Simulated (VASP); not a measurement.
Ru: optical-spectrum calculation (part 2 of 4)

The same run, continued: Ru (Fm-3m, 4 atoms in the cell); Kohn-Sham DFT of a periodic cell, TPSS with TS, VASP PAW PBE potentials, materialsproject, no spin polarisation (VASP 6.6.1); cutoff 520 eV, 7×7×7 k-mesh, methfessel-paxton of 0.1 eV. The structure derives from an entry of the Crystallography Open Database.

Geometry of the input (Å; fractional positions):
```
3.8300  0.0000  0.0000
0.0000  3.8300  0.0000
0.0000  0.0000  3.8300
Ru 0.0000  0.0000  0.0000
Ru 0.0000  0.5000  0.5000
Ru 0.5000  0.0000  0.5000
Ru 0.5000  0.5000  0.0000
```

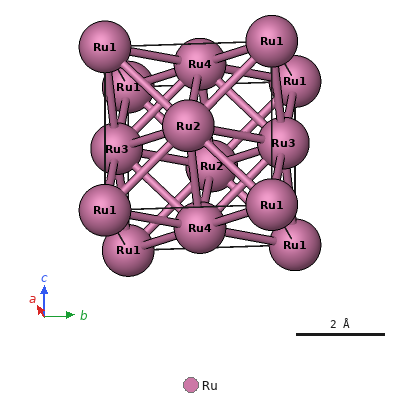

The structure (ball-and-stick view of the cell of the calculation, seen at an oblique angle; atoms are numbered from 1 in the order of the input).

## Parts of OUTCAR, continued
```
 k-point     5 :       0.1429    0.1429    0.0000
  band No.  band energies     occupation
      1     -31.5391      2.00000
      2     -31.5312      2.00000
      3     -31.5312      2.00000
      4     -31.1246      2.00000
      5     -31.0546      2.00000
      6     -31.0546      2.00000
      7     -31.0261      2.00000
      8     -31.0261      2.00000
      9     -31.0189      2.00000
     10     -30.8147      2.00000
     11     -30.7331      2.00000
     12     -30.7066      2.00000
     13       5.0188      2.00000
     14       6.3625      2.00000
     15       6.3735      2.00000
     16       6.3735      2.00000
     17       6.8212      2.00000
     18       6.8212      2.00000
     19       6.9309      2.00000
     20       9.4069      2.00000
     21       9.9156      2.00000
     22       9.9714      2.00000
     23      11.7457      2.00000
     24      12.0734      1.55591
     25      12.2869     -0.03018
     26      12.3807     -0.00081
     27      12.3807     -0.00081
     28      13.1729     -0.00000
     29      13.4474     -0.00000
     30      13.4474     -0.00000
     31      13.9409     -0.00000
     32      13.9409     -0.00000
     33      14.0777     -0.00000
     34      16.3977      0.00000
     35      16.3977      0.00000
     36      18.2926      0.00000
     37      22.5561      0.00000
     38      22.5664      0.00000
     39      22.5664      0.00000
     40      22.5729      0.00000

 [... the levels of 14 k-points are left out ...]

 k-point    20 :       0.4286    0.4286    0.4286
  band No.  band energies     occupation
      1     -31.6296      2.00000
      2     -31.6296      2.00000
      3     -31.6296      2.00000
      4     -31.6045      2.00000
      5     -30.8567      2.00000
      6     -30.8567      2.00000
      7     -30.8567      2.00000
      8     -30.8378      2.00000
      9     -30.8378      2.00000
     10     -30.8378      2.00000
     11     -30.8206      2.00000
     12     -30.8206      2.00000
     13       6.3832      2.00000
     14       6.4967      2.00000
     15       6.4967      2.00000
     16       6.4967      2.00000
     17       9.4059      2.00000
     18       9.4059      2.00000
     19       9.4059      2.00000
     20       9.6359      2.00000
     21       9.6359      2.00000
     22       9.7339      2.00000
     23       9.7339      2.00000
     24       9.7339      2.00000
     25      12.0249      1.99777
     26      12.0249      1.99777
     27      12.0249      1.99777
     28      12.4675     -0.00000
     29      13.6167     -0.00000
     30      13.6167     -0.00000
     31      13.8360     -0.00000
     32      13.8360     -0.00000
     33      13.8360     -0.00000
     34      14.9147      0.00000
     35      14.9147      0.00000
     36      14.9147      0.00000
     37      21.9492      0.00000
     38      21.9492      0.00000
     39      21.9492      0.00000
     40      22.4965      0.00000
 [bands above 40 left out]

------------------------ aborting loop because EDIFF is reached ----------------------------------------

  Hirshfeld charges:
            ion         q(e)
   ------------------------------
      1     Ru      -0.00000000
      2     Ru       0.00000000
      3     Ru      -0.00000000
      4     Ru       0.00000000

  Tkatchenko/Scheffler method for vdW energy calculation

  Number of pair interactions contributing to vdW energy:   93056

  Edisp (eV):   -4.79790

  FORCE on cell =-STRESS in cart. coord.  units (eV):
  Direction    XX          YY          ZZ          XY          YZ          ZX
  --------------------------------------------------------------------------------------
  -------------------------------------------------------------------------------------
  Total      -9.42579    -9.42579    -9.42579    -0.00000    -0.00000     0.00000
  in kB    -268.80161  -268.80161  -268.80161    -0.00000    -0.00000     0.00000
  external pressure =     -268.80 kB  Pullay stress =        0.00 kB

 VOLUME and BASIS-vectors are now :
 -----------------------------------------------------------------------------
  energy-cutoff  :      520.00
  volume of cell :       56.18
      direct lattice vectors                 reciprocal lattice vectors
     3.830000000  0.000000000  0.000000000     0.261096606  0.000000000  0.000000000
     0.000000000  3.830000000  0.000000000     0.000000000  0.261096606  0.000000000
     0.000000000  0.000000000  3.830000000     0.000000000  0.000000000  0.261096606

 POSITION                                       TOTAL-FORCE (eV/Angst)
 -----------------------------------------------------------------------------------
      0.00000      0.00000      0.00000        -0.000000      0.000000      0.000000
      0.00000      1.91500      1.91500        -0.000000      0.000000     -0.000000
      1.91500      0.00000      1.91500         0.000000     -0.000000     -0.000000
      1.91500      1.91500      0.00000         0.000000     -0.000000      0.000000
 -----------------------------------------------------------------------------------
    total drift:                                0.000000      0.000000      0.000000

  FREE ENERGIE OF THE ION-ELECTRON SYSTEM (eV)
  ---------------------------------------------------
  free  energy   TOTEN  =       -75.6687419557 eV

  energy  without entropy=      -75.6645261007  energy(sigma->0) =      -75.66733667

 electrical conductivity sigma (Mega S m-1) (frequency dependency in vasprun.xml)
  --------------------------------------------------------------------------------------
       0.316      -0.000      -0.000
      -0.000       0.316      -0.000
      -0.000      -0.000       0.316

  frequency dependent IMAGINARY DIELECTRIC FUNCTION (independent particle, no local field effects) density-density
     E(ev)      X         Y         Z        XY        YZ        ZX
  --------------------------------------------------------------------------------------------------------------
     0.00000     0.00000     0.00000     0.00000     0.00000     0.00000     0.00000
     0.79038    73.24670    73.24670    73.24670    -0.00000     0.00000    -0.00000
     1.58076    37.11089    37.11089    37.11089     0.00000     0.00000     0.00000
     2.37114    19.30381    19.30381    19.30381    -0.00000    -0.00000     0.00000
     3.16152    30.35795    30.35795    30.35795     0.00000     0.00000     0.00000
     3.95190     7.85285     7.85285     7.85285     0.00000    -0.00000    -0.00000
     4.74228     5.23305     5.23305     5.23305     0.00000    -0.00000    -0.00000
     5.53266     4.84347     4.84347     4.84347    -0.00000    -0.00000     0.00000
     6.32304     3.88688     3.88688     3.88688     0.00000     0.00000    -0.00000
     7.11342     2.03838     2.03838     2.03838    -0.00000    -0.00000    -0.00000
     7.90380     1.94397     1.94397     1.94397    -0.00000     0.00000     0.00000
     8.69418     1.75546     1.75546     1.75546     0.00000     0.00000    -0.00000
     9.48456     1.11921     1.11921     1.11921     0.00000     0.00000     0.00000
    10.27494     1.35836     1.35836     1.35836    -0.00000    -0.00000     0.00000
    11.06532     1.59263     1.59263     1.59263     0.00000    -0.00000    -0.00000
    11.85570     2.21652     2.21652     2.21652     0.00000     0.00000     0.00000
    12.64608     1.39925     1.39925     1.39925     0.00000     0.00000    -0.00000
    13.43646     2.32110     2.32110     2.32110     0.00000     0.00000    -0.00000
    14.22684     1.96695     1.96695     1.96695     0.00000     0.00000    -0.00000
    15.01722     1.87493     1.87493     1.87493    -0.00000    -0.00000    -0.00000
    15.80760     2.19037     2.19037     2.19037     0.00000    -0.00000     0.00000
    16.59798     2.12456     2.12456     2.12456     0.00000     0.00000    -0.00000
    17.38836     3.84694     3.84694     3.84694     0.00000     0.00000    -0.00000
    18.17875     4.05967     4.05967     4.05967    -0.00000     0.00000    -0.00000
    18.96913     3.51820     3.51820     3.51820    -0.00000     0.00000     0.00000
    19.75951     3.30167     3.30167     3.30167     0.00000    -0.00000     0.00000
    20.54989     1.37668     1.37668     1.37668     0.00000     0.00000    -0.00000
    21.34027     1.04282     1.04282     1.04282     0.00000     0.00000     0.00000
    22.13065     0.74611     0.74611     0.74611     0.00000     0.00000     0.00000
    22.92103     0.51985     0.51985     0.51985    -0.00000     0.00000     0.00000
    23.71141     0.25497     0.25497     0.25497    -0.00000     0.00000    -0.00000
    24.50179     0.18870     0.18870     0.18870     0.00000     0.00000    -0.00000
    25.29217     0.20038     0.20038     0.20038     0.00000     0.00000     0.00000
    26.08255     0.08004     0.08004     0.08004     0.00000     0.00000     0.00000
    26.87293     0.02951     0.02951     0.02951    -0.00000     0.00000     0.00000
    27.66331     0.01572     0.01572     0.01572     0.00000     0.00000    -0.00000
    28.45369     0.01219     0.01219     0.01219    -0.00000     0.00000    -0.00000
    29.24407     0.01032     0.01032     0.01032    -0.00000     0.00000    -0.00000
    30.03445     0.00904     0.00904     0.00904    -0.00000     0.00000    -0.00000
    30.82483     0.00810     0.00810     0.00810    -0.00000     0.00000    -0.00000
    31.61521     0.00740     0.00740     0.00740    -0.00000     0.00000    -0.00000
    32.40559     0.00687     0.00687     0.00687    -0.00000     0.00000    -0.00000
    33.19597     0.00649     0.00649     0.00649    -0.00000     0.00000    -0.00000
    33.98635     0.00624     0.00624     0.00624    -0.00000     0.00000    -0.00000
    34.77673     0.00611     0.00611     0.00611    -0.00000     0.00000    -0.00000
    35.56711     0.00612     0.00612     0.00612    -0.00000     0.00000    -0.00000
    36.35749     0.00628     0.00628     0.00628    -0.00000     0.00000    -0.00000
    37.14787     0.00664     0.00664     0.00664    -0.00000     0.00000    -0.00000
    37.93825     0.00728     0.00728     0.00728    -0.00000     0.00000    -0.00000
    38.72863     0.00834     0.00834     0.00834    -0.00000     0.00000    -0.00000
    39.51901     0.01011     0.01011     0.01011    -0.00000     0.00000    -0.00000
    40.30939     0.01326     0.01326     0.01326    -0.00000     0.00000     0.00000
    41.09977     0.01955     0.01955     0.01955    -0.00000     0.00000     0.00000
    41.89015     0.03590     0.03590     0.03590     0.00000     0.00000     0.00000
    42.68053     0.15577     0.15577     0.15577     0.00000     0.00000     0.00000
    43.47091     1.32768     1.32768     1.32768     0.00000     0.00000     0.00000
    44.26129     1.75085     1.75085     1.75085    -0.00000     0.00000     0.00000
    45.05167     1.83623     1.83623     1.83623    -0.00000     0.00000     0.00000
    45.84205     0.53056     0.53056     0.53056     0.00000     0.00000    -0.00000
    46.63243     0.24333     0.24333     0.24333     0.00000     0.00000     0.00000
    47.42281     0.21555     0.21555     0.21555    -0.00000    -0.00000     0.00000
    48.21319     0.16730     0.16730     0.16730     0.00000    -0.00000    -0.00000
    49.00357     0.22544     0.22544     0.22544     0.00000    -0.00000     0.00000
    49.79395     0.11565     0.11565     0.11565    -0.00000     0.00000     0.00000
    50.58433     0.14864     0.14864     0.14864    -0.00000     0.00000    -0.00000
    51.37471     0.13128     0.13128     0.13128     0.00000    -0.00000     0.00000
    52.16509     0.07210     0.07210     0.07210     0.00000     0.00000    -0.00000
    52.95548     0.41957     0.41957     0.41957    -0.00000    -0.00000    -0.00000
    53.74586     2.21017     2.21017     2.21017     0.00000    -0.00000    -0.00000
    54.53624     0.23881     0.23881     0.23881     0.00000     0.00000    -0.00000
    55.32662     0.15363     0.15363     0.15363     0.00000     0.00000    -0.00000
    56.11700     0.16181     0.16181     0.16181     0.00000     0.00000    -0.00000
    56.90738     0.16172     0.16172     0.16172    -0.00000     0.00000     0.00000
    57.69776     0.12115     0.12115     0.12115    -0.00000     0.00000    -0.00000
    58.48814     0.12042     0.12042     0.12042     0.00000    -0.00000    -0.00000
    59.27852     0.07760     0.07760     0.07760    -0.00000    -0.00000     0.00000
    60.06890     0.13241     0.13241     0.13241    -0.00000    -0.00000    -0.00000
    60.85928     0.07039     0.07039     0.07039     0.00000     0.00000     0.00000
    61.64966     0.04376     0.04376     0.04376     0.00000    -0.00000     0.00000
    62.44004     0.01395     0.01395     0.01395    -0.00000    -0.00000     0.00000
    63.23042     0.01225     0.01225     0.01225    -0.00000    -0.00000    -0.00000
    64.02080     0.01758     0.01758     0.01758    -0.00000     0.00000    -0.00000
    64.81118     0.00864     0.00864     0.00864     0.00000    -0.00000     0.00000
    65.60156     0.00290     0.00290     0.00290    -0.00000    -0.00000     0.00000
    66.39194     0.00197     0.00197     0.00197    -0.00000    -0.00000    -0.00000
    67.18232     0.00170     0.00170     0.00170    -0.00000    -0.00000    -0.00000
    67.97270     0.00151     0.00151     0.00151    -0.00000    -0.00000    -0.00000
    68.76308     0.00137     0.00137     0.00137    -0.00000    -0.00000    -0.00000
    69.55346     0.00125     0.00125     0.00125    -0.00000    -0.00000    -0.00000
    70.34384     0.00115     0.00115     0.00115    -0.00000    -0.00000    -0.00000
    71.13422     0.00107     0.00107     0.00107    -0.00000    -0.00000    -0.00000
    71.92460     0.00099     0.00099     0.00099    -0.00000    -0.00000    -0.00000
    72.71498     0.00093     0.00093     0.00093    -0.00000    -0.00000    -0.00000
    73.50536     0.00087     0.00087     0.00087    -0.00000    -0.00000    -0.00000
    74.29574     0.00081     0.00081     0.00081    -0.00000    -0.00000    -0.00000
    75.08612     0.00077     0.00077     0.00077    -0.00000    -0.00000    -0.00000
    75.87650     0.00073     0.00073     0.00073    -0.00000    -0.00000    -0.00000
    76.66688     0.00069     0.00069     0.00069    -0.00000    -0.00000    -0.00000
    77.45726     0.00065     0.00065     0.00065    -0.00000    -0.00000    -0.00000
    78.24764     0.00062     0.00062     0.00062    -0.00000    -0.00000    -0.00000

  frequency dependent      REAL DIELECTRIC FUNCTION (independent particle, no local field effects) density-density
     E(ev)        X           Y           Z          XY          YZ          ZX
  --------------------------------------------------------------------------------------------------------------
     0.00000   224.40847   224.40847   224.40847    -0.00000     0.00000    -0.00000
     0.79038    24.46967    24.46967    24.46967    -0.00000    -0.00000     0.00000
     1.58076    10.95162    10.95162    10.95162     0.00000     0.00000     0.00000
     2.37114    -8.42103    -8.42103    -8.42103     0.00000    -0.00000    -0.00000
     3.16152   -13.18504   -13.18504   -13.18504     0.00000    -0.00000    -0.00000
     3.95190   -14.57743   -14.57743   -14.57743    -0.00000    -0.00000     0.00000
     4.74228    -7.82350    -7.82350    -7.82350     0.00000     0.00000     0.00000
     5.53266    -4.28487    -4.28487    -4.28487    -0.00000    -0.00000    -0.00000
     6.32304    -2.31235    -2.31235    -2.31235    -0.00000    -0.00000    -0.00000
     7.11342    -1.98143    -1.98143    -1.98143    -0.00000    -0.00000     0.00000
     7.90380    -1.43306    -1.43306    -1.43306     0.00000     0.00000    -0.00000
     8.69418    -0.92596    -0.92596    -0.92596    -0.00000    -0.00000    -0.00000
     9.48456     0.47651     0.47651     0.47651     0.00000    -0.00000    -0.00000
    10.27494     0.02100     0.02100     0.02100     0.00000     0.00000    -0.00000
    11.06532     1.31586     1.31586     1.31586    -0.00000    -0.00000    -0.00000
    11.85570     1.07870     1.07870     1.07870     0.00000    -0.00000    -0.00000
    12.64608     0.33539     0.33539     0.33539    -0.00000     0.00000    -0.00000
    13.43646     1.07890     1.07890     1.07890     0.00000     0.00000    -0.00000
    14.22684     1.38509     1.38509     1.38509     0.00000    -0.00000    -0.00000
    15.01722     1.32616     1.32616     1.32616    -0.00000    -0.00000     0.00000
    15.80760     1.88047     1.88047     1.88047    -0.00000    -0.00000     0.00000
    16.59798     1.49042     1.49042     1.49042    -0.00000    -0.00000     0.00000
    17.38836     2.30541     2.30541     2.30541     0.00000     0.00000    -0.00000
    18.17875     0.89352     0.89352     0.89352    -0.00000    -0.00000     0.00000
    18.96913    -1.17037    -1.17037    -1.17037    -0.00000     0.00000     0.00000
    19.75951    -1.90692    -1.90692    -1.90692     0.00000    -0.00000     0.00000
    20.54989    -1.73479    -1.73479    -1.73479     0.00000     0.00000    -0.00000
    21.34027    -1.67320    -1.67320    -1.67320    -0.00000     0.00000     0.00000
    22.13065    -0.99685    -0.99685    -0.99685    -0.00000    -0.00000     0.00000
    22.92103    -0.82177    -0.82177    -0.82177     0.00000     0.00000     0.00000
    23.71141    -0.78834    -0.78834    -0.78834    -0.00000    -0.00000    -0.00000
    24.50179    -0.45573    -0.45573    -0.45573    -0.00000    -0.00000     0.00000
    25.29217    -0.23049    -0.23049    -0.23049     0.00000     0.00000     0.00000
    26.08255    -0.15165    -0.15165    -0.15165    -0.00000    -0.00000     0.00000
    26.87293    -0.00796    -0.00796    -0.00796    -0.00000    -0.00000     0.00000
    27.66331     0.11893     0.11893     0.11893    -0.00000    -0.00000     0.00000
    28.45369     0.22657     0.22657     0.22657    -0.00000    -0.00000     0.00000
    29.24407     0.31472     0.31472     0.31472    -0.00000    -0.00000     0.00000
    30.03445     0.39090     0.39090     0.39090    -0.00000    -0.00000     0.00000
    30.82483     0.45843     0.45843     0.45843    -0.00000    -0.00000     0.00000
    31.61521     0.51953     0.51953     0.51953    -0.00000    -0.00000     0.00000
    32.40559     0.57580     0.57580     0.57580    -0.00000    -0.00000     0.00000
    33.19597     0.62849     0.62849     0.62849    -0.00000    -0.00000     0.00000
    33.98635     0.67869     0.67869     0.67869    -0.00000    -0.00000     0.00000
    34.77673     0.72741     0.72741     0.72741    -0.00000    -0.00000     0.00000
    35.56711     0.77565     0.77565     0.77565    -0.00000    -0.00000     0.00000
    36.35749     0.82455     0.82455     0.82455    -0.00000    -0.00000     0.00000
    37.14787     0.87548     0.87548     0.87548    -0.00000    -0.00000     0.00000
    37.93825     0.93028     0.93028     0.93028    -0.00000    -0.00000     0.00000
    38.72863     0.99164     0.99164     0.99164    -0.00000    -0.00000     0.00000
    39.51901     1.06389     1.06389     1.06389    -0.00000     0.00000     0.00000
    40.30939     1.15489     1.15489     1.15489    -0.00000     0.00000     0.00000
    41.09977     1.28115     1.28115     1.28115    -0.00000     0.00000     0.00000
```

Timing: the VASP run behind this (4 atoms in its input) needed 2.3 min of wall time on one MPI rank of Intel Xeon 6975P-C (Granite Rapids). The host was shared, so the time is rough.
